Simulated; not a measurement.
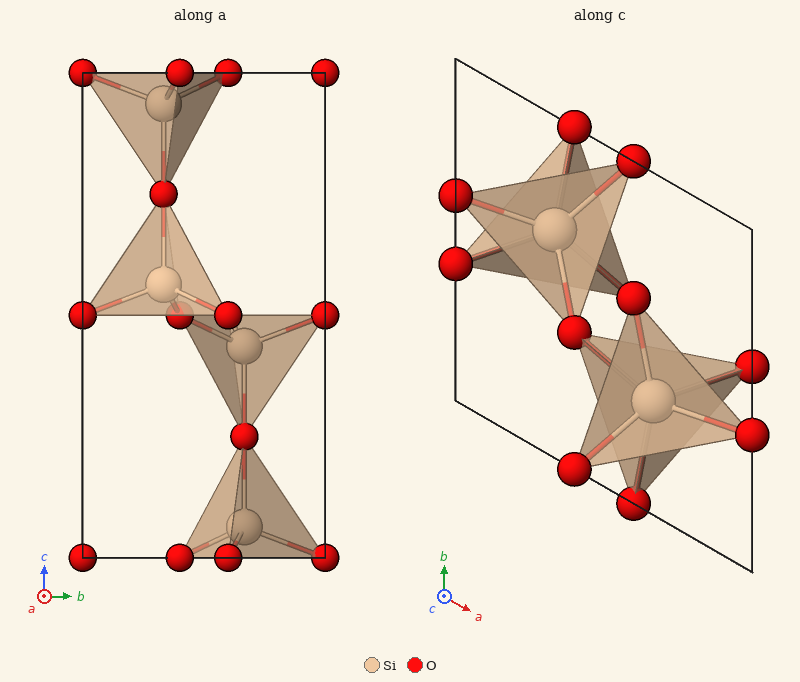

View along the a axis and along the c axis, drawn as a polyhedral model. One conventional unit cell is outlined, and atoms on its boundary appear in each equivalent place.

SiO$_{2}$, space group P6_322 (No. 182), a = 4.96 Å, b = 4.96 Å, c = 8.59 Å, α = 90.00°, β = 90.00°, γ = 120.00°.

Level of theory and settings: unnamed code, DFT r2SCAN, scalar-relativistic, plane waves, PAW, an energy cutoff of 500 eV, a 6×6×4 mesh of k-points, Gaussian smearing of 0.02 eV, no spin polarisation.

Metal or not?

An insulator at this level, with a gap of 6.21 eV.

Which way would the volume go on relaxing?

The computed pressure is 0.7 GPa (compressed: it would expand).

The structure was taken from a structure listed in the Materials Project. Later steps of the study changed the cell or its atoms. It was run through an electronic-structure code as a DFT input.

The run behind this (12 atoms in its input, 3 SCF iterations) took 45 s on 2 threads of Arm Neoverse V2, with a peak memory of 0.8 GiB. The host was shared, and the program was a development build.
